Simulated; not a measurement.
CsI (2 atoms in the cell), run with an electronic-structure code.

```
crystal:
  lattice:
    - [4.5667, 0.0, 0.0]
    - [0.0, 4.5667, 0.0]
    - [0.0, 0.0, 4.5667]
  atoms:
    - { symbol: Cs, position: [0.0, 0.0, 0.0] }
    - { symbol: I, position: [0.5, 0.5, 0.5] }
kpoints:
  mp_grid: { grid: [1, 1, 1] }
  band_path:
    path:
      - [0.0, 0.0, 0.0]
      - [0.0, 0.5, 0.0]
      - [0.5, 0.5, 0.0]
      - [0.0, 0.0, 0.0]
      - [0.5, 0.5, 0.5]
      - [0.0, 0.5, 0.0]
      - [0.5, 0.5, 0.5]
      - [0.5, 0.5, 0.0]
    npoints: 5
scf:
  occupations: { method: fermi_dirac, width: 0.01 }
  max_iter: 50
hamiltonian:
  xc: r2scan
  pseudopotentials: { kind: paw }
output:
  forces: true
  stress: true
  eigenvalues: true
  efg: { contact_densities: true }
```

Run as:
```bash
dft run input.yaml --threads 1 --pin off --max-ram 2048MiB --backend cpu --events-out ev --progress --plain --runs-dir out
```

How does the iteration go?

Converged, in 7 iterations. The residual falls at every step. The input holds a fault (one k-point for a small cell). The SCF closed all the same, which doesn't make the results meaningful for the real system.

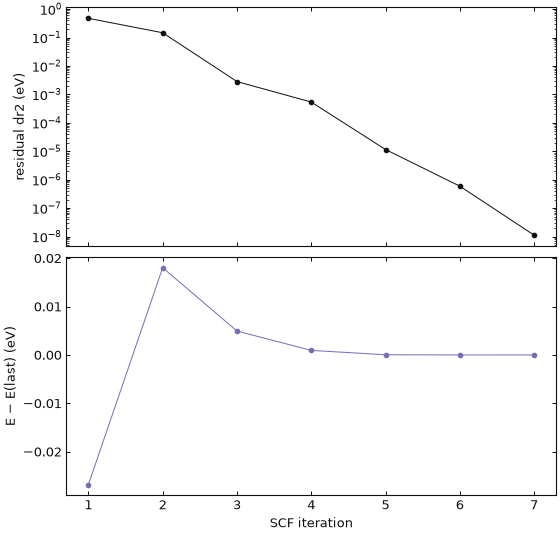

SCF iterations of a calculation: density residual dr2, Harris–Foulkes energy less its last value. The starting density is a sum of atomic densities corrected by a trained network.

The run behind this (2 atoms in its input) took 4.3 s (wall time) on one thread of Intel Xeon 6975P-C (Granite Rapids), with a peak memory of 0.59 GiB. The host was shared, so the time is rough. The program was a development build.
